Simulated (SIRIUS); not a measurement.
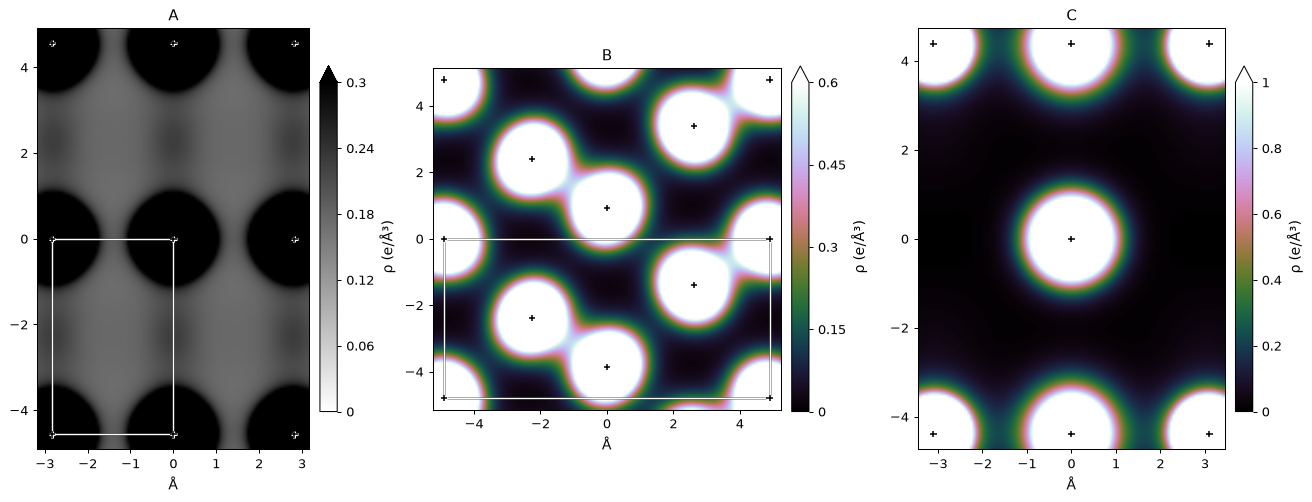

The total electron density of 3 systems, each on a plane through atoms (crosses mark nuclei in the plane).

Method: Kohn-Sham DFT of a periodic cell, PBEsol, all-electron FP-LAPW (SIRIUS 7.12.0).

System 1: Ti, the (11̄0) plane of the conventional cell. Space group P6/mmm; a cell that goes back to a database of computed crystals (as listed there, or changed since), not necessarily the ambient phase.

```xyz
3
Lattice="4.5674 0.0000 0.0000 -2.2837 3.9555 0.0000 0.0000 0.0000 2.8262" Properties=species:S:1:pos:R:3 pbc="T T T"
Ti    2.2837    1.3185    1.4131
Ti    0.0000    2.6370    1.4131
Ti    0.0000    0.0000    0.0000
```

System 2: I, the (11̄0) plane of the conventional cell. Space group P1; not relaxed (largest force 0.8 eV/Å).

```
I
1.0
     3.63503   -2.39502    0.00000
    -3.63503   -2.39502    0.00000
     0.00000    0.00000   -9.79344
I
4
Direct
  0.65349 0.65325 0.61705
  0.15234 0.15965 0.88639
  0.36674 0.35483 0.38453
  0.84626 0.84630 0.11781
```

System 3: CsSnI₃, the (101̄) plane of the conventional cell. Space group Pm-3m.

```xyz
5
Lattice="6.2057 0.0000 0.0000 0.0000 6.2057 0.0000 0.0000 0.0000 6.2057" Properties=species:S:1:pos:R:3 pbc="T T T"
Cs    0.0000    0.0000    0.0000
I     3.1029    3.1029    0.0000
I     3.1029    0.0000    3.1029
I     0.0000    3.1029    3.1029
Sn    3.1029    3.1029    3.1029
```

### Which map belongs to which system?

Panel A is system 1, Ti: the plane holds Ti. Ti–Ti (2.83 Å): ρ is about 0.19 e/Å³ halfway. Panel B is system 2, I: the plane holds I. I–I (2.67 Å): ρ at the midpoint is about 0.52 e/Å³. Panel C is system 3, CsSnI₃: the plane holds Cs, I and Sn. Sn–I (3.10 Å): the density is about 0.23 e/Å³ at the midpoint.

Timing: 3 timed runs behind this (PBEsol single point; inputs of 3 to 5 atoms) needed 1.9 to 21 min of wall time each, on one thread of Arm Neoverse V1 or Arm Neoverse V2. The hosts were shared with other jobs, which can slow a run.
